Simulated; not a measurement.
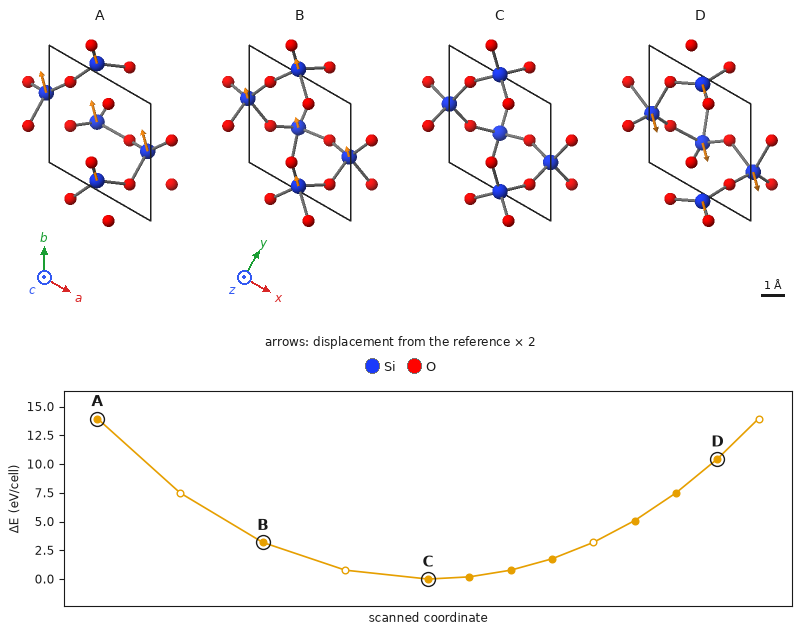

A scan of solid SiO2 (P6_222) along one coordinate. Hollow markers are points alike by symmetry, not computed again. A ball-and-stick model of the cell of the calculation, seen along the c axis. Orange arrows: displacements from the reference.

All numbers below come from an electronic-structure code, DFT PBE, scalar-relativistic, plane waves, PAW. Settings: plane-wave cutoff 420 eV; k-point mesh 6 × 6 × 4; occupations gaussian; smearing width 0.05 eV; no spin polarisation. Energies (free energies at the smearing named) are counted from the relaxed crystal.

> Which coordinate changes from frame to frame?

The whole Si sublattice is shifted rigidly, along Cartesian [1 -1 0], all else fixed. In the frames the displacement is −0.50 Å (A), −0.25 Å (B), 0.00 Å (C), 0.4375 Å (D). The lowest computed point lies at the displacement 0.00 Å (0.00 eV/cell). A fit over the points gives a curvature at zero of about 99 eV/Å² per cell. The well is symmetric. At the highest point the shortest interatomic distance is 1.25 Å, against 1.62 Å in the reference. The distortion takes the space group from P6_222 to P1.

Cost: 9 of the runs behind this (PBE single point; inputs of 9 atoms) took 5.2 to 23 s of wall time each (median 15 s), on 2 threads of Arm Neoverse V1. Launch command: `dft run input.yaml --threads 2 --pin off --max-ram 5120MiB --backend cpu --events-out ev --progress --plain --runs-dir out`. The hosts were shared, so the times are rough. The program was a development build.
